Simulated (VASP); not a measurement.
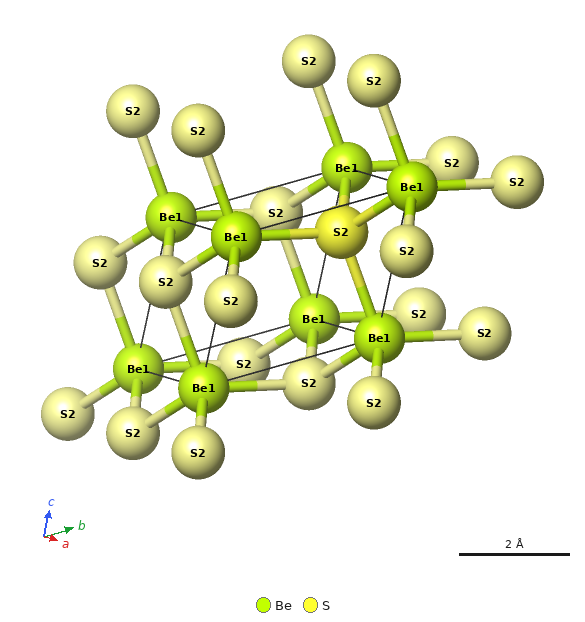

The input geometry of the first run (ball-and-stick view of the cell of the calculation, seen slightly off an axis; neighbours outside the cell are drawn fainter; atoms are numbered from 1 in the order of the input).

**From BeS to BeSe**

System: BeS (P1, 2 atoms in the cell).
Method of the first run: Kohn-Sham DFT of a periodic cell, PBE, VASP PAW PBE potentials, recommended, no spin polarisation (VASP 6.6.1).
System of the second run: BeSe (2 atoms in the cell).

On the first run: The structure derives from an entry of the Crystallography Open Database. On the second run: The structure derives from an entry of the Crystallography Open Database. It belongs to a series of runs on one base structure; here: S replaced by Se, lengths x 1.045, a random strain, with a shift of the atoms where the space group lets them move. 

### INCAR, the first run
```
PREC     = Accurate       # precision mode
ENCUT    = 520            # plane-wave cutoff, eV
EDIFF    = 1E-7           # SCF threshold, eV
ISMEAR   = 0              # smearing method
SIGMA    = 0.02           # smearing width, eV
LREAL    = F              # projectors in reciprocal space
LASPH    = T              # aspherical terms in the spheres
NELM     = 100            # most SCF steps
ALGO     = Normal         # electronic algorithm
ISIF     = 2              # what is computed and relaxed
LWAVE    = F              # write WAVECAR
LCHARG   = T              # write CHGCAR
GGA      = PE             # functional
LELF     = T              # ELF
LVHAR    = T            
NBANDS   = 11             # bands
```

### KPOINTS, the first run
```
regular mesh
0
Gamma
  8 8 8
```

### POSCAR, the first run
```
BeS
1.0
    0.0000000000      2.4250000000      2.4250000000
    2.4250000000      0.0000000000      2.4250000000
    2.4250000000      2.4250000000      0.0000000000
Be S
1 1
Direct
    0.0039711340      0.0131463918     -0.0064123711
    0.7500000000      0.7500000000      0.7500000000
```

Command:
```bash
cat potpaw_PBE.64/Be/POTCAR potpaw_PBE.64/S/POTCAR > POTCAR
mpirun -np 1 vasp_std > vasp.out
```

Hardware: 1 thread of Intel Xeon (Granite Rapids), 64 GiB of memory available, shared host.

### OSZICAR and lines of OUTCAR (the first run)
```
N       E                     dE             d eps       ncg     rms          rms(c)
DAV:   1     0.205023357291E+02    0.20502E+02   -0.38333E+03  5728   0.624E+02
DAV:   2    -0.896685269755E+01   -0.29469E+02   -0.28302E+02  7548   0.116E+02
DAV:   3    -0.101711944479E+02   -0.12043E+01   -0.12019E+01  7440   0.234E+01
DAV:   4    -0.101782325760E+02   -0.70381E-02   -0.70367E-02  7007   0.208E+00
DAV:   5    -0.101782907135E+02   -0.58137E-04   -0.58137E-04  7593   0.187E-01    0.567E+00
DAV:   6    -0.100420602386E+02    0.13623E+00   -0.11783E-01  6696   0.165E+00    0.386E+00
DAV:   7    -0.100010085621E+02    0.41052E-01   -0.11928E-01  7229   0.182E+00    0.100E+00
DAV:   8    -0.100022113463E+02   -0.12028E-02   -0.66500E-03  7215   0.422E-01    0.149E-01
DAV:   9    -0.100023015912E+02   -0.90245E-04   -0.51007E-04  7056   0.143E-01    0.296E-02
DAV:  10    -0.100023402720E+02   -0.38681E-04   -0.66267E-05  6979   0.458E-02    0.104E-02
DAV:  11    -0.100023469647E+02   -0.66927E-05   -0.16025E-05  7100   0.216E-02    0.830E-03
DAV:  12    -0.100023472204E+02   -0.25571E-06   -0.37918E-07  7094   0.440E-03    0.253E-03
DAV:  13    -0.100023473647E+02   -0.14433E-06   -0.10903E-07  6679   0.177E-03    0.317E-03
DAV:  14    -0.100023473149E+02    0.49818E-07   -0.88268E-09  3241   0.485E-04
   1 F= -.10002347E+02 E0= -.10002347E+02  d E =-.356609E-40
[... from OUTCAR:]
  free energy    TOTEN  =       -10.00234731 eV
  energy without entropy =      -10.00234731  energy(sigma->0) =      -10.00234731
 E-fermi :   4.4956     XC(G=0):  -9.7306     alpha+bet :-11.6384
  free  energy   TOTEN  =       -10.0023473149 eV
  energy  without entropy=      -10.0023473149  energy(sigma->0) =      -10.00234731
```

The input of the second run differs as follows (lines with − go, lines with + come):
```diff
+LCHARG   = F              # write CHGCAR
-SIGMA    = 0.02           # smearing width, eV
-LCHARG   = T              # write CHGCAR
-LELF     = T              # ELF
-LVHAR    = T            
+SIGMA    = 0.1            # smearing width, eV
-regular mesh
+k-points
-  8 8 8
+  6 6 6
-BeS
+BeSe
-    0.0000000000      2.4250000000      2.4250000000
-    2.4250000000      0.0000000000      2.4250000000
-    2.4250000000      2.4250000000      0.0000000000
-Be S
+    0.0000000000      2.6556500746      2.6556500746
+    2.6556500746      0.0000000000      2.6556500746
+    2.6556500746      2.6556500746      0.0000000000
+Be Se
-    0.0039711340      0.0131463918     -0.0064123711
+    0.0000000000      0.0000000000      0.0000000000
```

How does the second run compare with the first run?

The total energies belong to different systems, so their difference says nothing on which is more stable or more accurate. The gap on the mesh goes from 2.97 to 2.81 eV. The pressure goes from 1.66 to −4.78 GPa. The largest force goes from 0.387 to 0.000 eV/Å. The volume per atom goes from 14.26 to 18.73 Å³. The number of SCF iterations is the same. The irreducible k-points go from 260 to 16. The plane waves at Γ go from 778.0 to 1018.0. On the same kind of shared host the second run took about 0.11 times as long.

### OSZICAR and lines of OUTCAR (the second run)
```
N       E                     dE             d eps       ncg     rms          rms(c)
DAV:   1     0.222768888791E+02    0.22277E+02   -0.35696E+03   352   0.598E+02
DAV:   2    -0.740897270146E+01   -0.29686E+02   -0.28718E+02   454   0.104E+02
DAV:   3    -0.888374792333E+01   -0.14748E+01   -0.14731E+01   455   0.243E+01
DAV:   4    -0.889117044486E+01   -0.74225E-02   -0.74213E-02   409   0.200E+00
DAV:   5    -0.889119937752E+01   -0.28933E-04   -0.28933E-04   445   0.131E-01    0.300E+00
DAV:   6    -0.883149893048E+01    0.59700E-01   -0.44484E-02   394   0.996E-01    0.188E+00
DAV:   7    -0.881195886010E+01    0.19540E-01   -0.64562E-02   403   0.130E+00    0.267E-01
DAV:   8    -0.881301846853E+01   -0.10596E-02   -0.21175E-03   397   0.228E-01    0.810E-02
DAV:   9    -0.881333592754E+01   -0.31746E-03   -0.45718E-04   393   0.127E-01    0.377E-02
DAV:  10    -0.881333802195E+01   -0.20944E-05   -0.31553E-05   439   0.255E-02    0.116E-02
DAV:  11    -0.881334722948E+01   -0.92075E-05   -0.13485E-05   406   0.209E-02    0.174E-03
DAV:  12    -0.881334734488E+01   -0.11540E-06   -0.55644E-07   467   0.391E-03    0.619E-04
DAV:  13    -0.881334746065E+01   -0.11577E-06   -0.72717E-08   409   0.146E-03    0.609E-04
DAV:  14    -0.881334747978E+01   -0.19135E-07   -0.32303E-09   224   0.327E-04
   1 F= -.88133475E+01 E0= -.88133475E+01  d E =-.273178E-10
[... from OUTCAR:]
  free energy    TOTEN  =        -8.81334748 eV
  energy without entropy =       -8.81334748  energy(sigma->0) =       -8.81334748
 E-fermi :   2.9087     XC(G=0):  -9.0448     alpha+bet : -9.1300
  free  energy   TOTEN  =        -8.8133474798 eV
  energy  without entropy=       -8.8133474798  energy(sigma->0) =       -8.81334748
```

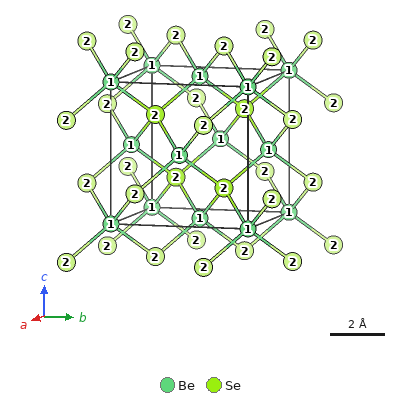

The input structure of the second run (ball-and-stick view of the cell 4 times as large as that of the calculation, set on its symmetry axes, seen slightly off an axis; neighbours outside the cell are drawn fainter; atoms are numbered from 1 in the order of the input).

### The two runs side by side

| quantity | the first run | the second run |
| --- | --- | --- |
| outcome | converged | converged |
| free energy per atom (eV) | −5.0012 | −4.4067 |
| gap on the mesh (eV) | 2.97 | 2.81 |
| pressure (GPa) | 1.66 | −4.78 |
| volume per atom (Å³) | 14.26 | 18.73 |
| largest force (eV/Å) | 0.387 | 0.000 |
| SCF iterations | 14 | 14 |
| irreducible k-points | 260 | 16 |
| plane waves at Γ | 778 | 1018 |

Of two timed runs behind this (PBE single point; inputs of 2 atoms), the shorter needed 4.4 s of wall time and the longer 40 s, on one MPI rank of Intel Xeon 6975P-C (Granite Rapids). The machines were shared with other jobs, which can slow a run.
